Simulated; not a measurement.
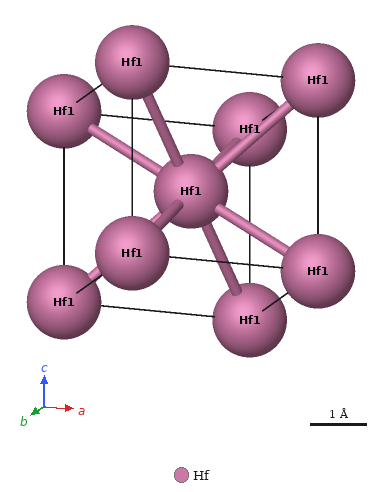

Figure 1. The input geometry (ball-and-stick view of the cell 2 times as large as that of the calculation, set on its symmetry axes, seen at an oblique angle; atoms are numbered from 1 in the order of the input).

Run report: Hf, single-point calculation

The run: single-point calculation of Hf (Im-3m, 1 atom in the cell). Method and program: DFT, PBE, all-electron LAPW, scalar-relativistic, no spin polarisation.

The structure derives from a Materials Project entry. Its volume is 1.04 times that of the source entry. It belongs to a series of runs on one base structure; here: functional pbe, volume scaled by 1.04. Figures and captions count atoms from 1; the log counts them from 0 in places.

### Input file
```yaml
crystal:
  lattice:
    - [-1.790751237, 1.790751237, 1.790751237]
    - [1.790751237, -1.790751237, 1.790751237]
    - [1.790751237, 1.790751237, -1.790751237]
  atoms:
    - { symbol: Hf, position: [0.0, 0.0, 0.0] }
kpoints:
  mp_grid: { grid: [14, 14, 14] }
scf:
  occupations: { method: fermi_dirac, width: 0.05 }
hamiltonian:
  xc: pbe
  pseudopotentials: { kind: all_electron, lapw: { basis_error: 0.0005 } }
output:
  forces: true
  stress: true
  eigenvalues: true
```

Command:
```bash
dft run input.yaml --threads 1 --pin off --max-ram 2048MiB --backend cpu --events-out ev --progress --plain --runs-dir out
```

### Log
```
LAPW: plane waves up to 7.865 Å⁻¹, error target 5.0e-4 eV per atom; small_component_spin mean_spin; Hf in spheres of 1.551 Å, 36 of its electrons in bands, Dirac shells [] (how accurate: hamiltonian.pseudopotentials.lapw.basis_error, Limitations)
Engine: dft, x86_64-unknown-linux-gnu
Pseudopotentials: kind: all_electron
Pseudopotential: Hf, LAPW, valence charge 36, lapw/all_electron/scalar/gaussian/Hf, Koelling and Harmon's equation, gaussian nucleus
Functional definition: PBE
  parameter kappa = 0.804
  parameter beta = 0.06672455060314922
  exchange = pbe_x(kappa = kappa, mu = beta*pi^2/3)
  correlation = pbe_c(beta = beta)
Crystal: 1 atoms, lattice volume = 22.970 Å³
Basis set: ecut = 235.65563765408837 eV, 201 PW (Γ), exchange–correlation at level 2
Bands: 22, of which v1, the nominal top of the filled ones, is band 18 counted from 1 (17 counted from 0)
Symmetry: 48 space group operations
Space group: Im-3m (ITA 229), of the structure as read, at distance tolerance 2.8e-5 Å
k-points: 104 of 2744
Non-local potential: Hf, projectors of the file, none
Initial density: superposition of atomic densities (chi_scale 0.1, normalization cell)
Initial wavefunctions: plane waves of lowest kinetic energy (no species holds an atomic orbital)
Functional: x = pbe(κ = 0.804, μ = 0.2195149727645171), c = pbe(β = 0.06672455060314922)
iter 1 solved again at ethr=2.26e-4 eV; its pass at ethr=1.00e-1 eV (dr2=8.15e-2 eV) is discarded
SCF iter   1: F=—  HF=-410250.171245 eV  |F-HF|=—  |Δ(HF+E_count)|=         —  Δρ=2.00e-2  dr2=8.19e-2  ethr=2.26e-4  ⟨swp⟩=2.8  Hψ=14539  notcnv=0
preconditioner: auto → Kerker (q_TF=auto, 2.940 Å⁻¹)  [metal: Δε(μ)=0.005 eV  Ē_g=17.822 eV  σ=0.050 eV  W_gap=0.03  n_scr=12 (ndim 8)  ℏωp=38.0 eV  f_vac=0.000  D(μ)=1.93/eV (n_scr^D=18)]
SCF iter   2: F=—  HF=-410250.085699 eV  |F-HF|=—  |Δ(HF+E_count)|=   8.55e-2  Δρ=1.11e-2  dr2=2.94e-2  ethr=2.26e-4  ⟨swp⟩=2.0  Hψ=7279  notcnv=0
SCF iter   3: F=—  HF=-410250.073772 eV  |F-HF|=—  |Δ(HF+E_count)|=   1.19e-2  Δρ=8.18e-3  dr2=1.73e-2  ethr=8.16e-5  ⟨swp⟩=2.0  Hψ=6903  notcnv=0
SCF iter   4: F=—  HF=-410250.066937 eV  |F-HF|=—  |Δ(HF+E_count)|=   6.84e-3  Δρ=4.57e-3  dr2=6.25e-3  ethr=4.81e-5  ⟨swp⟩=2.0  Hψ=6833  notcnv=0
iter 5 solved again at ethr=1.29e-6 eV; its pass at ethr=1.74e-5 eV (dr2=4.64e-4 eV) is discarded
SCF iter   5: F=—  HF=-410250.067535 eV  |F-HF|=—  |Δ(HF+E_count)|=   5.98e-4  Δρ=1.21e-3  dr2=4.64e-4  ethr=1.29e-6  ⟨swp⟩=2.0  Hψ=11446  notcnv=0
SCF iter   6: F=—  HF=-410250.067587 eV  |F-HF|=—  |Δ(HF+E_count)|=   5.24e-5  Δρ=3.29e-4  dr2=1.87e-5  ethr=1.29e-6  ⟨swp⟩=2.0  Hψ=6903  notcnv=0
SCF iter   7: F=—  HF=-410250.067588 eV  |F-HF|=—  |Δ(HF+E_count)|=   7.03e-7  Δρ=6.19e-5  dr2=6.96e-7  ethr=5.19e-8  ⟨swp⟩=2.0  Hψ=6903  notcnv=0
SCF iter   8: F=-410250.067588 eV  HF=-410250.067588 eV  |F-HF|=5.82e-11  |Δ(HF+E_count)|=   5.02e-8  Δρ=1.04e-5  dr2=1.42e-8  ethr=1.93e-9  ⟨swp⟩=2.0  Hψ=6903  notcnv=0
SCF 1 converged in 8 iterations: F = -410250.067588 eV  dr2 = 1.42e-8
SCF converged after 8 iterations
Free energy (F): -410250.067588 eV
Harris-Foulkes:  -410250.067588 eV  (|F-HF|=5.82e-11)
Internal energy: -410250.050034 eV  (E = F + TS)
E sigma→0 (E₀):  -410250.058811 eV
Entropy (-TS):   -0.017554 eV (-17.554 meV/atom)
Fermi energy:    19.292746 eV
--- Per-component energies (eV) ---
  E_band       = -1788.889936
  E_kinetic    = 456477.442570
  E_xc         = -8414.852848
  E_electrostatic = -858312.639756  (all electrons and nuclei)
  E_smearing   = -0.017554  (= −TS)
  E_closure    = 0.000000  (closes the sum)
  E_atoms      = -410242.921030  (free atoms, spherical and without spin; not in F)
  Σ components = -410250.067588   (vs F -410250.067588, Δ=0.00e0)
  Basis errors (estimates in eV, not in F): energy 1.1e-4 per atom: plane waves 1.1e-4 (5.5e-5 summed), levels above the bands 1.4e-63, relativity 3.6e-8, radial functions 6.9e-6, core shells 2.4e-7; eigenvalues (radial functions only) 4.3e-7; not estimated: angular momenta, meshes, grids; target (lapw.basis_error) 5.0e-4; muffin-tin radii Hf 1.551 Å
--- Forces (eV/Å), atoms counted from 1 ---
  atom   1  Hf    -0.00000000     0.00000000    -0.00000000
  max |Σ_I F_I| component: 2.63e-31 eV/Å
--- Stress (GPa, compression-positive) ---
       -2.828741      -0.000000      -0.000000
       -0.000000      -2.828741       0.000000
       -0.000000       0.000000      -2.828741
  P = ⅓ Tr σ = -2.8287 GPa (-28.287 kbar)
--- Band table (eV; the first three rows and the last of 104) ---
  k-point 0: bands = ["-181.7434", "-181.7434", "-181.7428", "-181.7428", "-181.7428", "-42.3186", "-10.6099", "-10.6099", "-10.6099", "7.7140", "7.7140", "7.7140", "7.7810", "7.7810", "7.7810", "7.8086", "12.3593", "20.8030", "20.8030", "20.8030", "23.5090", "23.5090"]
  k-point 1: bands = ["-181.7434", "-181.7434", "-181.7428", "-181.7428", "-181.7428", "-42.3156", "-10.6494", "-10.6223", "-10.6100", "7.7151", "7.7164", "7.7165", "7.7787", "7.7801", "7.7802", "7.8054", "12.5419", "20.6761", "20.7540", "20.9844", "23.3090", "23.5089"]
  k-point 2: bands = ["-181.7434", "-181.7434", "-181.7428", "-181.7428", "-181.7428", "-42.3073", "-10.7587", "-10.6570", "-10.6104", "7.7179", "7.7232", "7.7235", "7.7725", "7.7764", "7.7781", "7.7983", "13.0656", "20.3445", "20.5321", "21.5198", "22.9928", "23.5263"]
  k-point 103: bands = ["-181.7435", "-181.7435", "-181.7428", "-181.7428", "-181.7428", "-42.2127", "-11.1382", "-11.1382", "-11.1382", "7.6977", "7.7433", "7.7433", "7.7433", "7.7887", "7.7887", "7.7887", "16.8380", "16.8380", "25.8793", "25.8793", "25.8793", "26.3193"]
```

### Key numbers

- outcome: converged
- space group (tolerance 0.01 Å): Im-3m (229)
- electrons in bands: 36
- free energy: −410250.0676 eV
- Fermi energy: 19.293 eV
- pressure: −2.83 GPa
- largest force (length of the vector): under 0.001 eV/Å
- hardware: 1 thread of an x86-64 CPU, shared host
- wall time: 12 s
- peak memory: 0.36 GiB

### Notes

Spin–orbit coupling is left out, which matters for Hf.
